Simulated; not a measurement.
# Calculations on Hf$_{2}$S

**1. Relaxation**

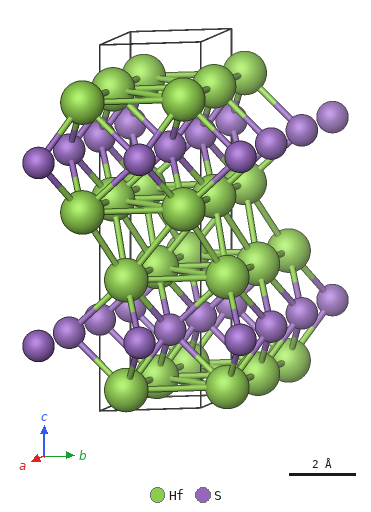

Solid Hf2S (set up in P6_3/mmc), before the relaxation. A ball-and-stick model of the cell of the calculation, repeated 3 × 2 × 1 with one cell outlined, seen slightly off an axis.

Case: relaxed at 40 GPa.

All numbers below come from DFT PBE, scalar-relativistic, plane waves, PAW.

Input
```yaml
crystal:
  lattice:
    - [3.1433362235, 0.0, 0.0]
    - [-1.5716681118, 2.7222090222, 0.0]
    - [0.0, 0.0, 11.2089875549]
  atoms:
    - { symbol: Hf, position: [0.6666666667, 0.3333333333, 0.900078701] }
    - { symbol: Hf, position: [0.3333333333, 0.6666666667, 0.400078701] }
    - { symbol: Hf, position: [0.6666666667, 0.3333333333, 0.599921299] }
    - { symbol: Hf, position: [0.3333333333, 0.6666666667, 0.099921299] }
    - { symbol: S, position: [0.0, 0.0, 0.75] }
    - { symbol: S, position: [0.0, 0.0, 0.25] }
basis:
  ecutwfc: 420
kpoints:
  mp_grid: { grid: [12, 12, 4] }
hamiltonian:
  xc: pbe
scf:
  occupations: { method: gaussian, width: 0.1 }
output:
  forces: true
  stress: true
  eigenvalues: true
relax:
  adjacent_minimum: "off"
  f_tol: 0.008
  max_steps: 50
  cell: { stress_tol: 0.08, p_target: 40.0 }
```

Command:
```bash
dft run input.yaml --threads 1 --pin off --max-ram 2560MiB --backend cpu --events-out ev --progress --plain --runs-dir out
```

Question: Where does the relaxation end?

Answer: The largest moves relative to the cell, 0.008 Å, are those of Hf1, Hf2, Hf3 and Hf4. Hf4 goes along −c. S stays in place. Cell: a = b 3.143 → 3.118 Å (−0.8 %), c 11.209 → 11.326 Å (+1.0 %). Volume −0.6 %. Among the contacts that change: Hf1–Hf3 3.364 → 3.416 Å, Hf1–Hf1 3.143 → 3.118 Å, Hf1–S5 2.475 → 2.481 Å, Hf1–Hf4 2.883 → 2.879 Å. The space group stays P6_3/mmc (No. 194). The energy rises by 0.128 eV per cell of the calculation in 2 accepted moves (5 points after the start). With the target pressure of 40 GPa, the enthalpy E + pV changes by −17.1 meV per cell of the calculation. Largest force component: 0.13 eV/Å at the start, 0.0052 eV/Å at the end. The pressure goes from 39.04 to 40.03 GPa. The line search rejected the trial steps at points 1, 3 of the run, counted from 0. The SCF was repeated once at an unchanged geometry on a basis and grid sized afresh for the cell, which shifted the energy by 0.2 meV per cell of the calculation at most.

After the run, drawn alike:

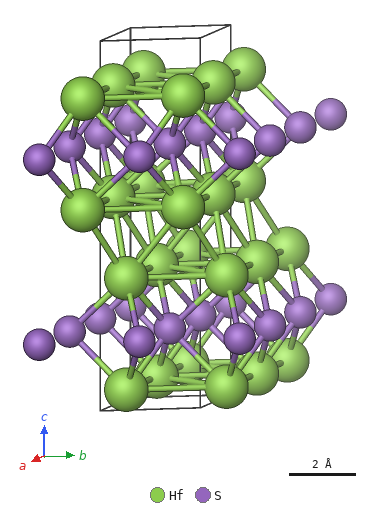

**2. Relaxation**

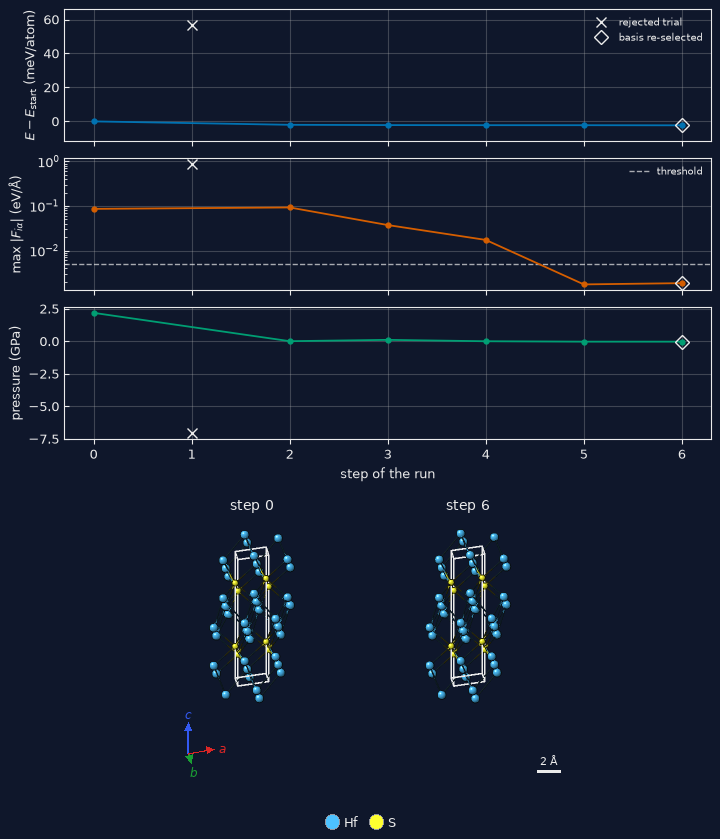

First and last geometry of a relaxation of solid Hf$_{2}$S (set up in P6_3/mmc), with the history of the run. The picture is a ball-and-stick view of the cell of the calculation, seen from a free direction.

Computed with DFT PBE, scalar-relativistic, plane waves, PAW. Settings: plane-wave cutoff 420 eV; k-point mesh 12 × 12 × 4; occupations gaussian; smearing width 0.1 eV; no spin polarisation; cell and atoms relaxed; force threshold 0.005 eV/Å; at most 80 steps.

Read the history and describe the run.

Answer. It converged. After 4 accepted moves (6 points after the start) the energy has fallen by 2.3 meV per atom. Largest force component: 0.086 eV/Å at the start, 0.0019 eV/Å at the end. Pressure: 2.19 GPa at the start and −0.03 GPa at the end. The line search rejected the trial step at point 1 of the run, counted from 0. At 1 point the geometry stayed and the basis and grid were re-selected for the new cell (energy shift of 0.1 meV per atom at most each time). The largest moves relative to the cell, 0.005 Å, are those of Hf atoms. S stays in place. The volume changes by +1.6 %, with a = b 3.374 → 3.388 Å (+0.4 %), c 11.717 → 11.805 Å (+0.7 %). Among the contacts that change: Hf–Hf 3.051 → 3.077 Å, Hf–Hf 3.374 → 3.388 Å, Hf–S 2.622 → 2.634 Å. The space group stays P6_3/mmc (No. 194).

**3. Series**

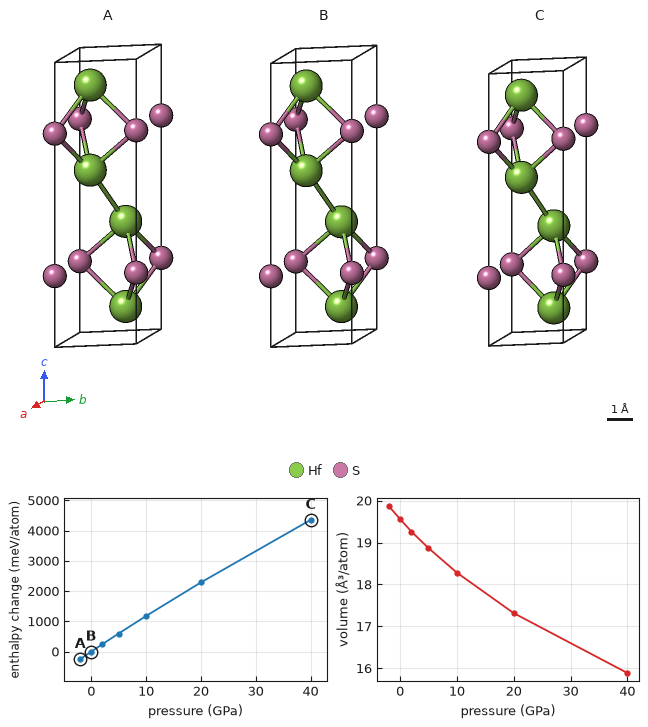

Members of a series of calculations on a crystal of Hf2S (set up in P6_3/mmc), marked on the first curve. Style: ball-and-stick. Shown: the cell of the calculation, slightly off an axis.

Level of theory: DFT PBE, scalar-relativistic, plane waves, PAW. Settings: plane-wave cutoff 420 eV; k-point mesh 12 × 12 × 4; occupations gaussian; smearing width 0.1 eV; no spin polarisation.

Question: Describe the series.

Answer: The structure is relaxed at several pressures. A (pressure −2.0 GPa): enthalpy change −246 meV/atom, volume 19.87 Å³ per atom. B (pressure 0.0 GPa): enthalpy change 0.0 meV/atom, volume 19.56 Å³ per atom. C (pressure 40.0 GPa): enthalpy change 4356 meV/atom, volume 15.89 Å³ per atom. The rest compares A with C. The drawn cell changes as follows: a = b 3.409 → 3.118 Å (−8.5 %), c 11.848 → 11.326 Å (−4.4 %); the volume changes by −20.0 %. Near-neighbour distances before and after: Hf–Hf 3.409 → 3.118 Å, Hf–Hf 3.091 → 2.879 Å, Hf–S 2.647 → 2.481 Å.

Timing: 7 of the runs behind this (inputs of 6 atoms) took 2.4 to 4.1 min of wall time each (median 2.8 min), on one thread of Arm Neoverse V1 or Intel Xeon Platinum 8175M (Skylake/Cascade Lake). For example: PBE cell relaxation, 4.1 min. The hosts were shared with other jobs. The program was a development build.
